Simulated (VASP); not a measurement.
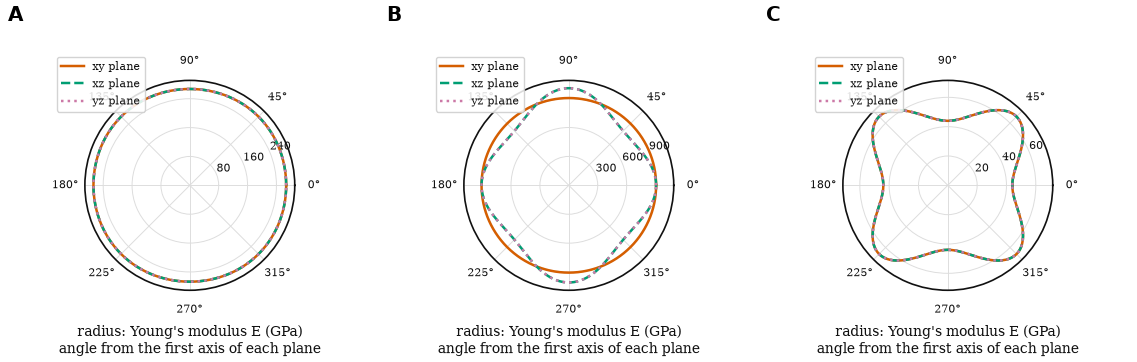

Each panel shows the Young's modulus as a function of direction in the xy, xz and yz planes for one of these solids: BN, P6_3mc (No. 186), 6.0 Å³/atom; InAs, F-43m (No. 216), 29.6 Å³/atom; SrTiO₃, Pm-3m (No. 221), 12.2 Å³/atom.

Calculation (VASP 6.6.1): plane-wave DFT, no spin polarisation; elastic constants in Voigt order on the axes of the given cell. Level: PBE.

Which panel belongs to which solid?

Answer. A is SrTiO₃ (E along x, y, z: 267, 267, 267 GPa); B is BN (E along x, y, z: 906, 906, 1010 GPa); C is InAs (E along x, y, z: 44, 44, 44 GPa).

For SrTiO₃, limits of the calculation: imaginary modes.

Timing: 3 timed runs behind this (PBE elastic-constant; inputs of 2 to 5 atoms) needed 3.9 to 40 min of wall time each, on 1 to 4 MPI ranks of various Intel Xeon processors. The hosts were shared with other jobs.
